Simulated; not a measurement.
## Single-point calculation, with input and output: LiNbO3

- system: LiNbO3 (R3c, 10 atoms in the cell)
- method: DFT r2SCAN, scalar-relativistic, plane waves, PAW, no spin polarisation

The structure derives from an entry of the Crystallography Open Database. It belongs to a series of runs on one base structure; here: mode 1 (-215.1 1/cm) frozen in, largest displacement +0.033 A. Figures and captions count atoms from 1; the log counts them from 0 in places.

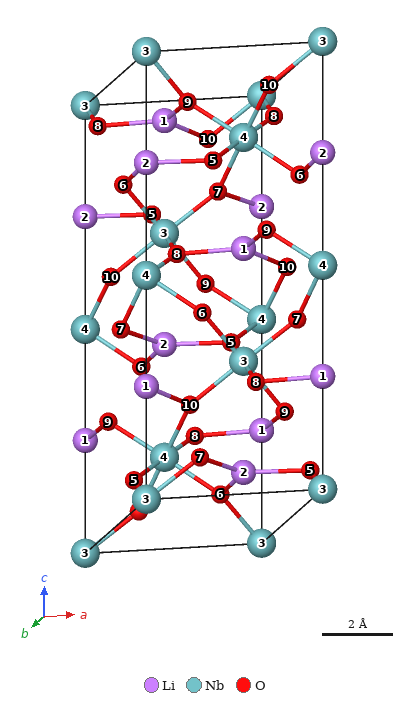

The structure as given in the input (ball-and-stick view of the cell 3 times as large as that of the calculation, set on its symmetry axes, seen at an oblique angle; atoms are numbered from 1 in the order of the input). An atom can appear more than once, as a periodic image. Near neighbours in the periodic cell (some may lie outside the picture): Li has 3 O at 1.96 Å; Nb has 6 O at 1.97 to 2.00 Å; O has 1 Li at 1.96 Å and 2 Nb at 1.97 to 2.00 Å.

**Results in brief**

```json
{"quantity": "outcome", "value": "converged"}
{"quantity": "space group (tolerance 0.01 Å)", "value": "R3c (161)"}
{"quantity": "electrons treated", "value": "68"}
{"quantity": "free energy", "value": "−12961.0737 eV"}
{"quantity": "Fermi energy", "value": "8.558 eV"}
{"quantity": "gap on the k-point mesh", "value": "2.99 eV"}
{"quantity": "pressure", "value": "0.03 GPa"}
{"quantity": "largest force (length of the vector)", "value": "0.106 eV/Å"}
{"quantity": "hardware", "value": "2 threads of Intel Xeon (Granite Rapids), 32 GiB of memory available, shared host"}
{"quantity": "wall time", "value": "10 s (CPU time 20 s)"}
{"quantity": "peak memory", "value": "0.7 GiB"}
```

**Input file**
```yaml
crystal:
  lattice:
    - [2.5923872641, 1.4967154848, 4.5628211618]
    - [-2.5923872641, 1.4967154848, 4.5628211618]
    - [0.0, -2.9934309695, 4.5628211619]
  atoms:
    - { symbol: Li, position: [0.2523742621, 0.2523742621, 0.2523742621] }
    - { symbol: Li, position: [0.7523742621, 0.7523742621, 0.7523742621] }
    - { symbol: Nb, position: [0.0004931581, 0.0004931581, 0.0004931581] }
    - { symbol: Nb, position: [0.5004931581, 0.5004931581, 0.5004931581] }
    - { symbol: O, position: [0.1273129854, 0.3703458942, 0.748447445] }
    - { symbol: O, position: [0.748447445, 0.1273129854, 0.3703458942] }
    - { symbol: O, position: [0.3703458942, 0.748447445, 0.1273129854] }
    - { symbol: O, position: [0.8703458942, 0.6273129854, 0.248447445] }
    - { symbol: O, position: [0.248447445, 0.8703458942, 0.6273129854] }
    - { symbol: O, position: [0.6273129854, 0.248447445, 0.8703458942] }
basis:
  ecutwfc: 500
kpoints:
  mp_grid: { grid: [6, 6, 6] }
hamiltonian:
  xc: r2scan
scf:
  occupations: { method: gaussian, width: 0.05 }
output:
  forces: true
  stress: true
  eigenvalues: true
  write_density: true
  write_potential: true
  elf: true
  volumetric_format: npy
```

Command:
```bash
dft run input.yaml --threads 2 --pin off --max-ram 5120MiB --backend cpu --events-out ev --progress --plain --runs-dir out
```

**Output**
```
Engine: dft, x86_64-unknown-linux-gnu
Pseudopotentials: kind: paw
Pseudopotential: Li, paw, valence charge 3, recommended cutoff 500 eV (meta_gga), Li.paw
Pseudopotential: Nb, paw, valence charge 13, recommended cutoff 500 eV (meta_gga), Nb.paw
Pseudopotential: O, paw, valence charge 6, recommended cutoff 500 eV (meta_gga), O.paw
Functional definition: r2SCAN
  parameter k0 = 0.174
  parameter k1 = 0.065
  parameter a1 = 4.9479
  exchange = r2scan_x(k0 = k0, k1 = k1, a1 = a1)
  correlation = r2scan_c
Crystal: 10 atoms, lattice volume = 106.224 Å³
Basis set: ecut = 500 eV, 2699 PW (Γ), exchange–correlation on 160×160×160 points (64 copies of the dense FFT grid, shifted against one another)
Bands: 44, of which v1, the nominal top of the filled ones, is band 34 counted from 1 (33 counted from 0)
Symmetry: 6 space group operations
Space group: R3c (ITA 161), of the structure as read, at distance tolerance 4.7e-5 Å
k-points: 32 of 216 (time reversal used)
Non-local potential: Li, projectors of the file, l = 0: 3, l = 1: 2, l = 2: 1
Non-local potential: Nb, projectors of the file, l = 0: 3, l = 1: 2, l = 2: 2, l = 3: 1
Non-local potential: O, projectors of the file, l = 0: 2, l = 1: 2, l = 2: 1
PAW form: soft (Blöchl's): semilocal exchange-correlation on the pseudo side does not see the compensation charge
PAW frozen core: Nb, regenerated for the run's functional (the file was generated under x = pbe(κ = 0.804, μ = 0.2195149727645171), c = pbe(β = 0.06672455060314922))
PAW frozen core: O, regenerated for the run's functional (the file was generated under x = pbe(κ = 0.804, μ = 0.2195149727645171), c = pbe(β = 0.06672455060314922))
PAW one-centre angular grid: Li, 302 points (default); XC on 327 of its mesh's 2665 points in the sphere
PAW one-centre angular grid: Nb, 590 points (default); XC on 160 Gauss nodes
PAW one-centre angular grid: O, 302 points (default); XC on 160 Gauss nodes
Initial density: superposition of atomic densities (neutral atoms: chi_scale 0, normalization atom), corrected by the library's trained network
Initial wavefunctions: pseudopotential atomic-orbital guess
Functional: x = r2scan, c = r2scan; τ floored in thin density (d = 2e-4 eV/Å³)
SCF iter   1: F=—  HF=-12961.046192 eV  |F-HF|=—  |Δ(HF+E_count)|=         —  Δρ=1.74e-2  dr2=4.51e-1  dr2_τ=5.76e-1  ethr=1.77e-3  ⟨swp⟩=6.2  Hψ=5568  notcnv=0  defer=6
preconditioner: auto → Resta (q_TF=auto, 2.533 Å⁻¹)  ε∞=4.9  [insulator: Δε(μ)=3.420 eV  Ē_g=12.635 eV  σ=0.050 eV  W_gap=1.00  n_scr=26 (ndim 8)  ℏωp=25.0 eV  f_vac=0.009  D(μ)=0.00/eV (n_scr^D=0)  ε∞_Penn≈4.9]
SCF iter   2: F=—  HF=-12961.076132 eV  |F-HF|=—  |Δ(HF+E_count)|=   2.99e-2  Δρ=7.73e-3  dr2=2.18e-2  dr2_τ=2.60e-2  ethr=6.64e-4  ⟨swp⟩=2.3  Hψ=2444  notcnv=0  defer=113
SCF iter   3: F=—  HF=-12961.074095 eV  |F-HF|=—  |Δ(HF+E_count)|=   2.04e-3  Δρ=3.10e-3  dr2=5.64e-3  dr2_τ=5.78e-4  ethr=3.21e-5  ⟨swp⟩=2.0  Hψ=2248  notcnv=0  defer=113
SCF iter   4: F=—  HF=-12961.073706 eV  |F-HF|=—  |Δ(HF+E_count)|=   3.89e-4  Δρ=1.43e-3  dr2=1.03e-3  dr2_τ=1.16e-4  ethr=8.29e-6  ⟨swp⟩=1.4  Hψ=1309  notcnv=0  defer=113
SCF iter   5: F=—  HF=-12961.073657 eV  |F-HF|=—  |Δ(HF+E_count)|=   4.86e-5  Δρ=3.28e-4  dr2=8.58e-5  dr2_τ=4.52e-6  ethr=1.52e-6  ⟨swp⟩=2.4  Hψ=2384  notcnv=0  defer=113
SCF iter   6: F=—  HF=-12961.073651 eV  |F-HF|=—  |Δ(HF+E_count)|=   5.84e-6  Δρ=3.90e-5  dr2=7.69e-7  dr2_τ=1.72e-7  ethr=1.26e-7  ⟨swp⟩=2.9  Hψ=2514  notcnv=0  defer=113
SCF iter   7: F=-12961.073651 eV  HF=-12961.073651 eV  |F-HF|=1.57e-9  |Δ(HF+E_count)|=   1.63e-7  Δρ=4.57e-6  dr2=1.37e-8  dr2_τ=9.27e-10  ethr=1.47e-10  ⟨swp⟩=13.9  Hψ=9777  notcnv=0
SCF 1 converged in 7 iterations: F = -12961.073651 eV  dr2 = 1.37e-8
  greatest PAW one-centre occupation: 1.001 electrons in one spin orbital (limit 2), on the Nb atom at site 3 (counted from 0), in its partial waves of l = 0
SCF converged after 7 iterations
Free energy (F): -12961.073651 eV
Harris-Foulkes:  -12961.073651 eV  (|F-HF|=1.57e-9)
Internal energy: -12961.073651 eV  (E = F + TS)
E sigma→0 (E₀):  -12961.073651 eV
Fermi energy:    8.557683 eV
--- Per-component energies (eV) ---
  E_band       = -583.171477
  E_kinetic    = 1890.551997
  E_local      = -4272.090465  (includes V_loc(G=0)·N_el)
  E_nonlocal   = 443.022349
  E_hartree    = 1444.437451
  E_xc         = -804.075545
  E_vxc        = -1141.897909  (∫ρ·V_xc dr)
  E_paw        = -7179.772290  (= ΣΔE_a)
  E_vpaw       = -464.153254  (= ΣTr[D̂ρ^β])
  E_aug_tail   = 0.006130  (compensation charges beyond the density's cutoff)
  E_vtau       = 72.510180  (kinetic-family band-sum trace: ∫τ·v_τ [+ j·A + Jᵃ·Aᵃ] dr)
  E_ewald      = -4482.576771
  E_core_change = -0.576507  (= ΣΔE_core)
  E_smearing   = -0.000000  (= −TS)
  E_closure    = -0.000000  (closes the sum)
  Σ components = -12961.073651   (vs F -12961.073651, Δ=0.00e0)
--- Forces (eV/Å), atoms counted from 1 ---
  atom   1  Li    -0.00000000     0.00000000     0.03807033
  atom   2  Li     0.00000000     0.00000000     0.03807033
  atom   3  Nb    -0.00000000     0.00000000     0.10564821
  atom   4  Nb     0.00000000     0.00000000     0.10564821
  atom   5  O     -0.00252603     0.00325274    -0.04789928
  atom   6  O     -0.00155394    -0.00381398    -0.04789928
  atom   7  O      0.00407997     0.00056124    -0.04789928
  atom   8  O      0.00252603     0.00325274    -0.04789928
  atom   9  O     -0.00407997     0.00056124    -0.04789928
  atom  10  O      0.00155394    -0.00381398    -0.04789928
  max |Σ_I F_I| component: 4.14e-5 eV/Å
--- Stress (GPa, compression-positive) ---
        0.017917       0.000000      -0.000000
       -0.000000       0.017917       0.000000
        0.000000       0.000000       0.060384
  P = ⅓ Tr σ = 0.0321 GPa (0.321 kbar)
--- Band table (eV; the first three rows and the last of 32) ---
  k-point 0: bands = ["-49.0900", "-49.0731", "-36.8989", "-36.8970", "-24.6022", "-24.6022", "-24.5871", "-24.4071", "-24.4071", "-24.3677", "-11.0121", "-10.5220", "-10.5220", "-9.2200", "-9.2146", "-9.2146", "2.0035", "2.0035", "2.4549", "2.5882", "2.5882", "3.6054", "4.7750", "4.7750", "5.3704", "5.6749", "6.2915", "6.5633", "6.5633", "6.7788", "6.7788", "6.8556", "6.8556", "6.9922", "10.1005", "10.1005", "10.2595", "12.1999", "12.1999", "13.1854", "14.9545", "15.0430", "15.0430", "18.6581"]
  k-point 1: bands = ["-49.0889", "-49.0742", "-36.8988", "-36.8971", "-24.5905", "-24.5898", "-24.5729", "-24.4214", "-24.4209", "-24.3829", "-10.9020", "-10.4476", "-10.4438", "-9.3440", "-9.3157", "-9.3145", "2.2054", "2.2298", "2.6331", "2.7098", "2.7280", "3.6099", "4.5901", "4.7186", "5.1129", "5.5610", "6.0538", "6.2097", "6.3947", "6.6165", "6.6904", "6.7630", "6.9174", "6.9951", "10.3564", "10.4194", "10.5546", "12.3082", "12.3149", "12.9744", "14.9870", "15.0910", "15.3259", "18.2675"]
  k-point 2: bands = ["-49.0857", "-49.0773", "-36.8985", "-36.8975", "-24.5573", "-24.5554", "-24.5339", "-24.4596", "-24.4579", "-24.4242", "-10.5967", "-10.2444", "-10.2261", "-9.6815", "-9.5712", "-9.5704", "2.7388", "2.7577", "3.0351", "3.1295", "3.2296", "3.6774", "4.1458", "4.4162", "4.4512", "5.1000", "5.2336", "5.3507", "6.3144", "6.6305", "6.6796", "6.7011", "6.9297", "6.9389", "10.9813", "11.0266", "11.2093", "12.2366", "12.2590", "12.4681", "15.2560", "15.5153", "16.1422", "17.4744"]
  k-point 31: bands = ["-49.0815", "-49.0815", "-36.8980", "-36.8980", "-24.5067", "-24.5067", "-24.5067", "-24.5067", "-24.4816", "-24.4816", "-10.1713", "-10.1713", "-9.9074", "-9.9074", "-9.9074", "-9.9074", "3.2813", "3.2813", "3.2813", "3.2813", "3.8047", "3.8047", "4.1541", "4.1541", "4.1541", "4.1541", "4.6549", "4.6549", "6.4480", "6.4480", "6.7499", "6.7499", "6.7499", "6.7499", "11.7132", "11.7132", "11.9881", "11.9881", "11.9881", "11.9881", "16.3192", "16.3192", "16.3192", "16.3192"]
```

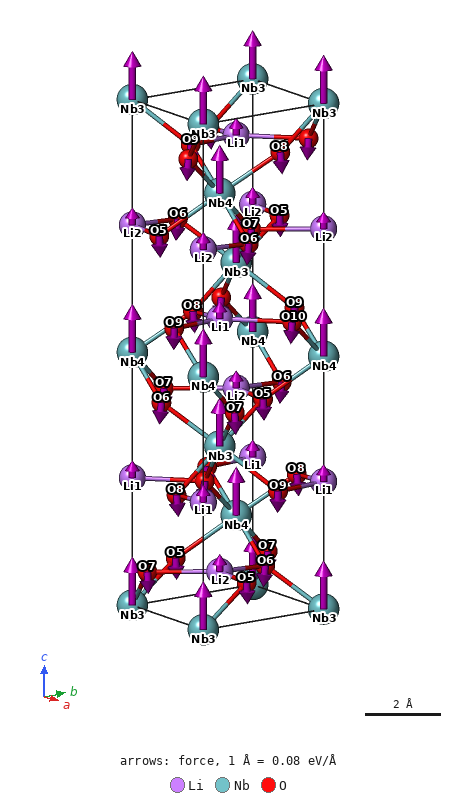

Forces on the atoms as pink arrows (ball-and-stick view of the cell 3 times as large as that of the calculation, set on its symmetry axes, seen slightly off an axis; atoms are numbered from 1 in the order of the input). The largest act on Nb3, Nb4 (0.11 eV/Å); all 6 O atoms (0.05 eV/Å); Li1, Li2 (0.04 eV/Å). The geometry is not a stationary point of this energy.

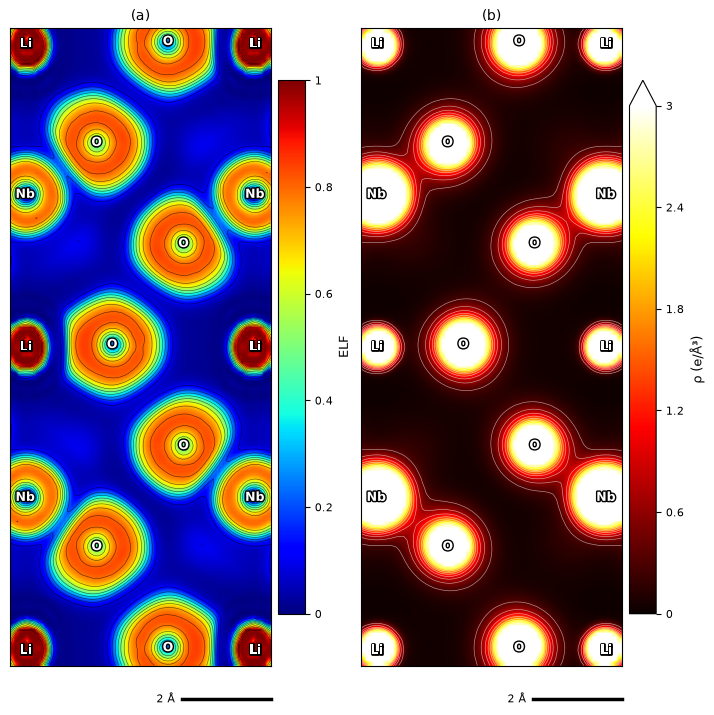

(a) ELF; (b) valence pseudo-density on the (100) plane of the conventional cell. Atoms in the plane: Li, Nb and O. Li–O (1.96 Å): ρ is about 0.35 e/Å³ halfway; the ELF is about 0.60 at the midpoint. Nb–O (1.97 Å): the density is about 0.92 e/Å³ at the midpoint; the ELF peaks at about 0.80 in the valence shell of O, 0.6 Å from its nucleus, and drops to about 0.25 between the two atoms. Away from the nuclei the density in this plane falls to 0.02 e/Å³ at its lowest. The strong features right at Li and Nb lie inside the PAW spheres (semicore, d or f shells) and say nothing about bonding. The plotted fields are those of the smooth pseudo-waves, so they aren't physical inside the PAW spheres.

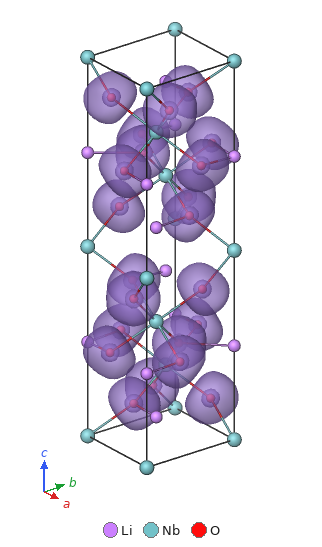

Isosurface of the ELF at 0.65 (purple), seen slightly off an axis. Core shells and regions of very low density are left out. Sticks mark near contacts. The outline is the cell set on symmetry axes. Along the contacts the grid gives the following. Li–O (1.96 Å): the ELF is about 0.60 at the midpoint. Nb–O (1.97 Å): the ELF peaks at about 0.80 in the valence shell of O, 0.6 Å from its nucleus, and drops to about 0.25 between the two atoms.
